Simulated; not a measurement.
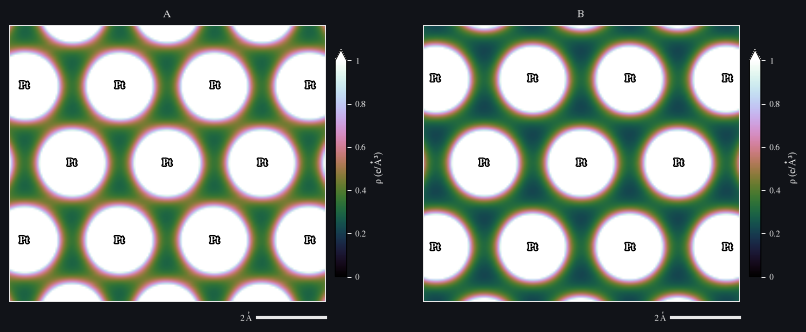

Pt. The valence pseudo-density of two cells that differ in size and shape, on the (001) plane of each (indices in the axes of the calculation cell), at one length scale and on one colour scale: B has 16.8 Å³ an atom and A 14.5.

Computed with DFT PBEsol, scalar-relativistic, plane waves, PAW.

Core electrons are frozen (PAW), and the valence fields are smoothed inside the atomic spheres.

The larger cell:

```
Pt
1.0
     0.00000    2.03394    2.03394
     2.03394    0.00000    2.03394
     2.03394    2.03394    0.00000
Pt
1
Cartesian
  0.0000 0.0000 0.0000
```

The smaller cell: a = 2.814 Å, b = 2.688 Å, c = 2.776 Å, α = 59.55°, β = 58.81°, γ = 58.33°.

Question: What does the compression do to the bonding and the properties?

Answer: From the larger cell to the smaller, the shortest Pt–Pt contact goes from 2.88 to 2.68 Å, and the density at its midpoint from 0.32 to 0.45 e/Å³; the pressure goes from −24 to 13 GPa.

Cost: of two timed runs behind this (PBEsol single point), the shorter took 2.3 s of wall time and the longer 24 s, on one thread of Arm Neoverse V2. The hosts were shared with other jobs. The program was a development build.
